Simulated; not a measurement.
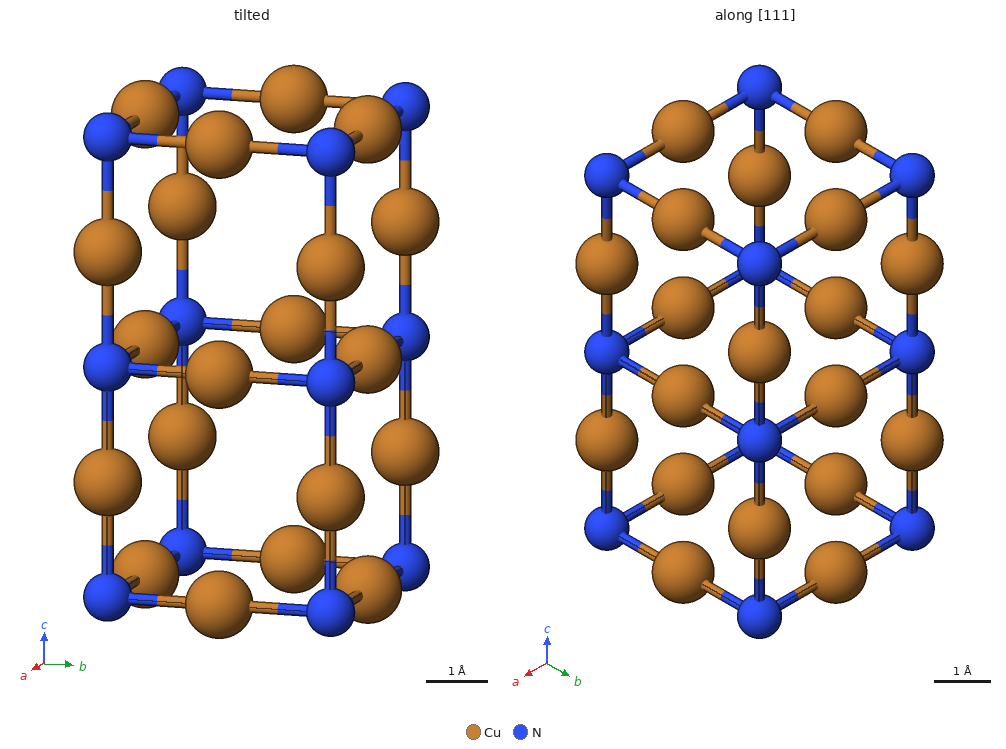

An orthographic ball-and-stick view of the structure, slightly off an axis and along [111]. 1×1×2 cells are drawn; the solid outline is the conventional unit cell. Cell: a = 3.858 Å, b = 3.858 Å, c = 3.858 Å, α = 90.00°, β = 90.00°, γ = 90.00°.

- Its composition is Cu₃N.
- It is primitive cubic, space group Pm-3m (No. 221).
- It belongs to the family called ReO₃ type.
- Content of the cell: 3 Cu, 1 N (Z = 1).
- Cu is linked to two N in a linear arrangement at about 1.9 Å. Each N has six Cu in an octahedral arrangement at about 1.9 Å. Some metal-metal contacts may not be counted.
- The bonds build a three-dimensional framework.

The geometry is that of a structure as deposited in the Crystallography Open Database, scaled to 104.1 % of the listed volume, without relaxation. It went into a calculation with the program.

At this level of theory the cell isn't at rest (stretched, at -6 GPa), so its distances can differ from those at equilibrium, the more so the softer the solid.

Run time: the run behind this (4 atoms in its input) needed 2 min of wall time on one thread (processor not recorded). The program was a development build.
